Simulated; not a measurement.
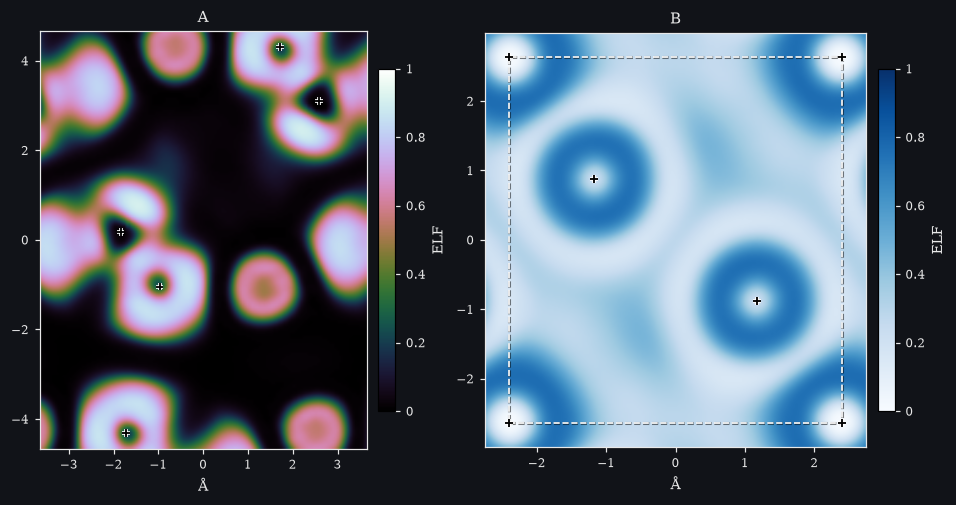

The ELF of 2 systems, each on a plane through atoms (crosses mark nuclei in the plane).

Method: DFT, PAW plane waves, PBE.

System 1: Mo2C, the (010) plane of the conventional cell. Space group Pbcn; not relaxed (largest force 0.6 eV/Å); computed pressure about −7 GPa in this cell; computed without spin polarisation.

```
C Mo
1.0
     4.79228    0.00000    0.00000
     0.00000    6.09788    0.00000
     0.00000    0.00000    5.27302
C Mo
4 8
Direct
  0.00000 0.37500 0.25000
  0.50000 0.12500 0.75000
  0.00000 0.62500 0.75000
  0.50000 0.87500 0.25000
  0.24500 0.12500 0.08300
  0.25500 0.37500 0.58300
  0.74500 0.37500 0.91700
  0.75500 0.12500 0.41700
  0.75500 0.87500 0.91700
  0.74500 0.62500 0.41700
  0.25500 0.62500 0.08300
  0.24500 0.87500 0.58300
```

System 2: NaSO2, the (110) plane of the conventional cell. Space group P2/c; not relaxed (largest force 1.6 eV/Å); computed pressure about 4 GPa in this cell.

```xyz
16
Lattice="6.4175 0.0000 0.0000 0.0000 6.5728 0.0000 -3.2509 0.0000 5.7437" Properties=species:S:1:pos:R:3 pbc="T T T"
O    -0.7561    1.2686    4.9108
O     2.2972    1.2686    3.7047
O     3.9227    5.3043    0.8328
O     0.8694    5.3043    2.0390
Na   -1.4844    5.5935    5.6001
Na    3.0255    5.5935    3.0154
Na    4.6510    0.9794    0.1436
Na    0.1410    0.9794    2.7282
O     0.4617    1.5610    0.4917
O     4.3304    1.5610    2.3802
O     2.7049    5.0118    5.2520
O    -1.1638    5.0118    3.3635
S    -1.7994    2.2630    5.3186
S     3.3405    2.2630    3.2969
S     4.9659    4.3098    0.4250
S    -0.1739    4.3098    2.4468
```

Which map belongs to which system?

Answer. Panel A is system 2, NaSO2: the plane holds O and S. S–O (1.50 Å): the ELF peaks at about 0.80 between the atoms: a shared but strongly polarised pair. Panel B is system 1, Mo2C: the plane holds C and Mo. Mo–C (2.14 Å): the ELF peaks at about 0.75 in the valence shell of C, 0.6 Å from its nucleus, and is about 0.25 at the midpoint.

Of two timed runs behind this (inputs of 12 to 16 atoms), the shorter needed 3.1 min of wall time and the longer 4.5 min, on one thread of Intel Xeon Platinum 8488C (Sapphire Rapids), where recorded. Launch command of the longer: `dft run input.yaml --threads 1 --pin off --max-ram 2560MiB --backend cpu --events-out ev --progress --plain --runs-dir out`. Some hosts were shared with other jobs. The program was a development build.
